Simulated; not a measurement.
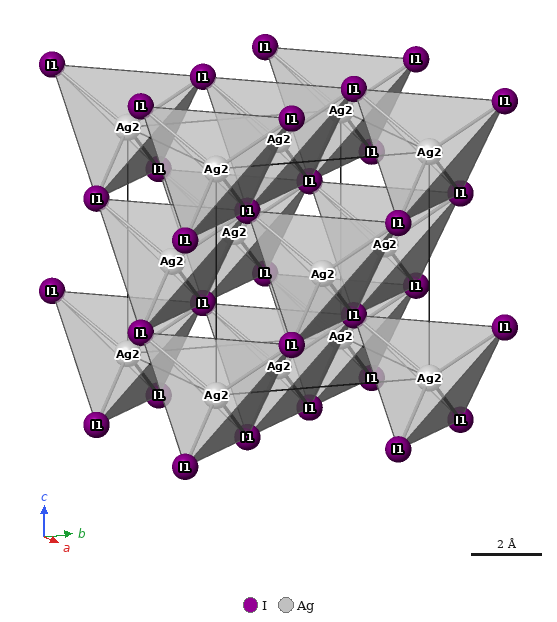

**Figure 1.** The input geometry of run A (polyhedral view of the cell 4 times as large as that of the calculation, set on its symmetry axes, seen slightly off an axis; polyhedra are completed across the faces of the cell; atoms are numbered from 1 in the order of the input).

## AgI: one change and its effect

System: AgI (F-43m, 2 atoms in the cell).
Method of run A: Kohn-Sham DFT of a periodic cell, PBEsol, all-electron LAPW, scalar-relativistic, no spin polarisation.

The structure derives from an entry of the Crystallography Open Database. Text and figures count atoms from 1; the logs count them from 0 in places.

**The input, run A**
```yaml
crystal:
  lattice:
    - [0.0, 3.2999768998, 3.2999768998]
    - [3.2999768998, 0.0, 3.2999768998]
    - [3.2999768998, 3.2999768998, 0.0]
  atoms:
    - { symbol: I, position: [0.75, 0.75, 0.75] }
    - { symbol: Ag, position: [0.0, 0.0, 0.0] }
kpoints:
  mp_grid: { grid: [7, 7, 7] }
scf:
  occupations: { method: fermi_dirac, width: 0.05 }
hamiltonian:
  xc: pbesol
  pseudopotentials: { kind: all_electron, lapw: { basis_error: 0.001 } }
output:
  forces: true
  stress: true
  eigenvalues: true
```

Command:
```bash
dft run input.yaml --threads 1 --pin off --max-ram 3072MiB --backend cpu --events-out ev --progress --plain --runs-dir out
```

Hardware: 1 thread of Intel Xeon @ 2.70GHz, 189 GiB of memory available, shared host.

**Output, shortened to warnings, some set-up lines, iterations and results (run A)**
```
Basis set: ecut = 238.76991159675308 eV, 609 PW (Γ), exchange–correlation at level 2
Symmetry: 24 space group operations
k-points: 20 of 343 (time reversal used)
Initial density: superposition of atomic densities (chi_scale 0.1, normalization cell, long waves kept (reshape's long-wave potential 0.00 eV rms))
[...]
SCF iter   1: F=—  HF=-338149.744572 eV  |F-HF|=—  |Δ(HF+E_count)|=         —  Δρ=1.03e-2  dr2=1.13e-1  ethr=2.52e-4  ⟨swp⟩=3.0  Hψ=3620  notcnv=0
SCF iter   2: F=—  HF=-338149.685685 eV  |F-HF|=—  |Δ(HF+E_count)|=   5.89e-2  Δρ=4.24e-3  dr2=1.75e-2  ethr=2.52e-4  ⟨swp⟩=3.0  Hψ=1771  notcnv=0
SCF iter   3: F=—  HF=-338149.652801 eV  |F-HF|=—  |Δ(HF+E_count)|=   3.29e-2  Δρ=2.72e-3  dr2=4.55e-3  ethr=3.97e-5  ⟨swp⟩=3.0  Hψ=1753  notcnv=0
SCF iter   4: F=—  HF=-338149.652190 eV  |F-HF|=—  |Δ(HF+E_count)|=   6.12e-4  Δρ=4.13e-4  dr2=1.14e-4  ethr=2.60e-7  ⟨swp⟩=2.0  Hψ=2640  notcnv=0
SCF iter   5: F=—  HF=-338149.652240 eV  |F-HF|=—  |Δ(HF+E_count)|=   5.06e-5  Δρ=5.04e-5  dr2=1.50e-6  ethr=2.59e-7  ⟨swp⟩=2.5  Hψ=1552  notcnv=0
SCF iter   6: F=—  HF=-338149.652244 eV  |F-HF|=—  |Δ(HF+E_count)|=   4.03e-6  Δρ=1.04e-5  dr2=1.81e-7  ethr=3.40e-9  ⟨swp⟩=3.0  Hψ=1655  notcnv=0
SCF iter   7: F=-338149.652245 eV  HF=-338149.652244 eV  |F-HF|=1.81e-8  |Δ(HF+E_count)|=   1.21e-7  Δρ=2.37e-6  dr2=6.34e-9  ethr=4.10e-10  ⟨swp⟩=3.0  Hψ=1668  notcnv=0
SCF 1 converged in 7 iterations: F = -338149.652245 eV  dr2 = 6.34e-9
SCF converged after 7 iterations
Free energy (F): -338149.652245 eV
Harris-Foulkes:  -338149.652244 eV  (|F-HF|=1.81e-8)
Internal energy: -338149.652244 eV  (E = F + TS)
E sigma→0 (E₀):  -338149.652244 eV
Entropy (-TS):   -0.000000 eV (-0.000 meV/atom)
Fermi energy:    7.865969 eV
--- Per-component energies (eV) ---
  E_band       = -1779.262991
  E_kinetic    = 356004.066414
  E_xc         = -8855.703420
  E_electrostatic = -685298.015238  (all electrons and nuclei)
  E_smearing   = -0.000000  (= −TS)
  E_closure    = 0.000000  (closes the sum)
  E_atoms      = -338144.261270  (free atoms, spherical and without spin; not in F)
  Σ components = -338149.652245   (vs F -338149.652245, Δ=0.00e0)
  Basis errors (estimates in eV, not in F): energy 4.3e-4 per atom: plane waves 4.0e-4 (2.3e-4 summed), levels above the bands 4.1e-76, relativity 3.1e-8, radial functions 2.9e-5, core shells 4.5e-7; eigenvalues (radial functions only) 1.0e-6; not estimated: angular momenta, meshes, grids; target …
--- Forces (eV/Å), atoms counted from 1 ---
  atom   1  I     -0.00000000     0.00000000     0.00000000
  atom   2  Ag     0.00000000    -0.00000000     0.00000000
  max |Σ_I F_I| component: 1.85e-17 eV/Å
--- Stress (GPa, compression-positive) ---
       -1.946110       0.000000      -0.000000
        0.000000      -1.946110       0.000000
       -0.000000       0.000000      -1.946110
  P = ⅓ Tr σ = -1.9461 GPa (-19.461 kbar)
```

For run B the input was changed thus:
```diff
-  xc: pbesol
+  xc: lda
```

Predict how the results change.

The total energies belong to different methods, so their difference says nothing on which is more stable or more accurate. The gap on the mesh goes from 1.21 to 1.05 eV. The pressure goes from −1.95 to −3.53 GPa. The functional changes from PBEsol to LDA. Along LDA, PBEsol, PBE and RPBE the binding weakens and the preferred volume grows, so the same cell is under more pressure with the later ones. The number of SCF iterations is the same.

**Output, shortened to warnings, some set-up lines, iterations and results (run B)**
```
Basis set: ecut = 238.8350042158118 eV, 609 PW (Γ), exchange–correlation at level 2
Symmetry: 24 space group operations
k-points: 20 of 343 (time reversal used)
Initial density: superposition of atomic densities (chi_scale 0.1, normalization cell, long waves kept (reshape's long-wave potential 0.00 eV rms))
[...]
SCF iter   1: F=—  HF=-338009.343351 eV  |F-HF|=—  |Δ(HF+E_count)|=         —  Δρ=1.01e-2  dr2=9.77e-2  ethr=2.18e-4  ⟨swp⟩=3.0  Hψ=3630  notcnv=0
SCF iter   2: F=—  HF=-338009.283629 eV  |F-HF|=—  |Δ(HF+E_count)|=   5.97e-2  Δρ=4.20e-3  dr2=1.76e-2  ethr=2.18e-4  ⟨swp⟩=3.0  Hψ=1776  notcnv=0
SCF iter   3: F=—  HF=-338009.249866 eV  |F-HF|=—  |Δ(HF+E_count)|=   3.38e-2  Δρ=2.67e-3  dr2=4.26e-3  ethr=3.99e-5  ⟨swp⟩=3.0  Hψ=1748  notcnv=0
SCF iter   4: F=—  HF=-338009.248132 eV  |F-HF|=—  |Δ(HF+E_count)|=   1.73e-3  Δρ=3.71e-4  dr2=7.82e-5  ethr=1.78e-7  ⟨swp⟩=2.0  Hψ=2642  notcnv=0
SCF iter   5: F=—  HF=-338009.248121 eV  |F-HF|=—  |Δ(HF+E_count)|=   1.07e-5  Δρ=3.44e-5  dr2=5.66e-7  ethr=1.78e-7  ⟨swp⟩=2.0  Hψ=1541  notcnv=0
SCF iter   6: F=—  HF=-338009.248122 eV  |F-HF|=—  |Δ(HF+E_count)|=   4.17e-7  Δρ=6.43e-6  dr2=4.88e-8  ethr=1.29e-9  ⟨swp⟩=2.1  Hψ=1544  notcnv=0
SCF iter   7: F=-338009.248122 eV  HF=-338009.248122 eV  |F-HF|=2.33e-10  |Δ(HF+E_count)|=   6.62e-8  Δρ=7.87e-7  dr2=5.53e-10  ethr=1.11e-10  ⟨swp⟩=2.0  Hψ=1542  notcnv=0
SCF 1 converged in 7 iterations: F = -338009.248122 eV  dr2 = 5.53e-10
SCF converged after 7 iterations
Free energy (F): -338009.248122 eV
Harris-Foulkes:  -338009.248122 eV  (|F-HF|=2.33e-10)
Internal energy: -338009.248121 eV  (E = F + TS)
E sigma→0 (E₀):  -338009.248122 eV
Entropy (-TS):   -0.000000 eV (-0.000 meV/atom)
Fermi energy:    7.594041 eV
--- Per-component energies (eV) ---
  E_band       = -1785.904030
  E_kinetic    = 355787.741872
  E_xc         = -8713.311483
  E_electrostatic = -685083.678511  (all electrons and nuclei)
  E_smearing   = -0.000000  (= −TS)
  E_closure    = 0.000000  (closes the sum)
  E_atoms      = -338003.237670  (free atoms, spherical and without spin; not in F)
  Σ components = -338009.248122   (vs F -338009.248122, Δ=0.00e0)
  Basis errors (estimates in eV, not in F): energy 4.2e-4 per atom: plane waves 3.9e-4 (2.3e-4 summed), levels above the bands 2.8e-76, relativity 2.7e-9, radial functions 2.9e-5, core shells 4.5e-7; eigenvalues (radial functions only) 1.0e-6; not estimated: angular momenta, meshes, grids; target …
--- Forces (eV/Å), atoms counted from 1 ---
  atom   1  I     -0.00000000     0.00000000     0.00000000
  atom   2  Ag     0.00000000    -0.00000000    -0.00000000
  max |Σ_I F_I| component: 6.94e-18 eV/Å
--- Stress (GPa, compression-positive) ---
       -3.534719       0.000000      -0.000000
        0.000000      -3.534719       0.000000
       -0.000000       0.000000      -3.534719
  P = ⅓ Tr σ = -3.5347 GPa (-35.347 kbar)
```

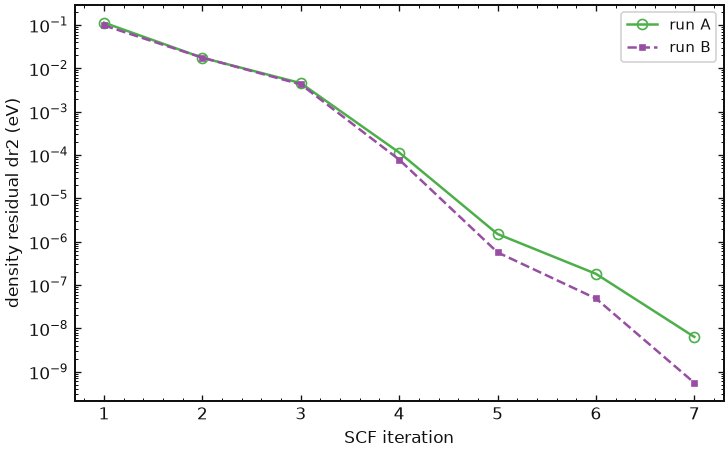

**Figure 2.** Convergence of the two runs: density residual dr2 against the SCF iteration. Run A takes 7 iterations in all, and run B takes 7.

**The two runs side by side**

```csv
quantity,run A,run B
outcome,converged,converged
free energy per atom (eV),−169074.8261,−169004.6241
gap on the mesh (eV),1.21,1.05
pressure (GPa),−1.95,−3.53
largest force (eV/Å),0.000,0.000
SCF iterations,7,7
irreducible k-points,20,20
plane waves at Γ,609,609
wall time (shared host),15 s,11 s
```
